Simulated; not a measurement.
Cu$_{2}$O

```xyz
6
Lattice="4.3161 0.0000 0.0000 0.0000 4.3161 0.0000 0.0000 0.0000 4.3161" Properties=species:S:1:pos:R:3 pbc="T T T"
Cu    3.2370    1.0790    3.2370
Cu    3.2370    3.2370    1.0790
Cu    1.0790    3.2370    3.2370
Cu    1.0790    1.0790    1.0790
O     2.1580    2.1580    2.1580
O     0.0000    0.0000    0.0000
```

Space group Pn-3m; computed pressure about 13 GPa in this cell.

Level of theory: Kohn-Sham DFT of a periodic cell, exchange-only PBE, built-in PAW.

### What will maps of the valence pseudo-density and electron localisation function show?

Cu–O (1.87 Å): ρ at the midpoint is about 0.77 e/Å³; the ELF peaks at about 0.85 in the valence shell of O, 0.6 Å from its nucleus, and is about 0.20 at the midpoint (no localised pair shows between them).

### Does the calculation make it a metal, or give it a gap?

It is gapped, with a Kohn–Sham gap of 0.58 eV at the computed k-points, an upper bound to the gap of this method.

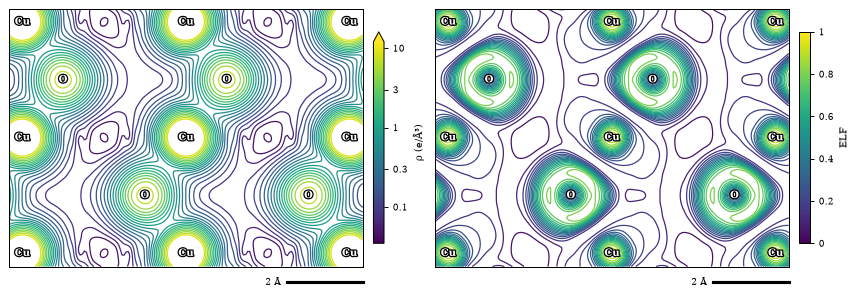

Computed valence pseudo-density and electron localisation function on the (101) plane of the conventional cell, in this order. 

Core electrons are frozen (PAW), and the valence fields are smoothed inside the atomic spheres.

The run behind this (6 atoms in its input) took 3.9 s of wall time on 2 threads of Arm Neoverse V1, with a peak memory of 0.38 GiB. Command: `dft run input.yaml --threads 2 --pin off --max-ram 5120MiB --backend cpu --events-out ev --progress --plain --runs-dir out`. The host was shared, so the time is rough. The program was a development build.
